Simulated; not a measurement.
System: Ru.

```yaml
crystal:
  lattice:
    - [2.70580, 0.00000, 0.00000]
    - [-1.35290, 2.34329, 0.00000]
    - [0.00000, 0.00000, 4.28190]
  atoms:
    - { symbol: Ru, position: [0.66667, 0.33333, 0.75000] }
    - { symbol: Ru, position: [0.33333, 0.66667, 0.25000] }
```

Space group P6₃/mmc; computed pressure about −9 GPa in this cell.

Theory: Kohn-Sham DFT of a periodic cell, HSE06, spin-orbit coupling, built-in PAW.

What will maps of the valence pseudo-density and electron localisation function show?

Answer. Ru–Ru (2.65 Å): ρ at the midpoint is about 0.43 e/Å³; the ELF is about 0.35 at the midpoint.

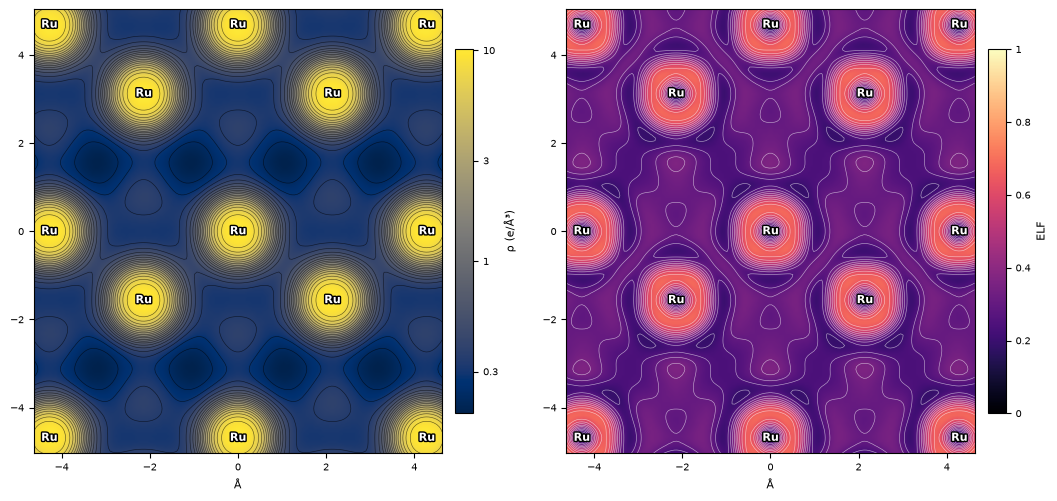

Computed valence pseudo-density and electron localisation function on the (110) plane of the conventional cell, in this order. 

In a PAW calculation such maps are meaningful between the atoms, not at the nuclei.

The HSE06 single point with spin-orbit coupling behind this (2 atoms in its input) needed 35 s of wall time on 2 threads of Intel Xeon Platinum 8581C (Emerald Rapids), with a peak memory of 0.9 GiB. The host was shared with other jobs. The program was a development build.
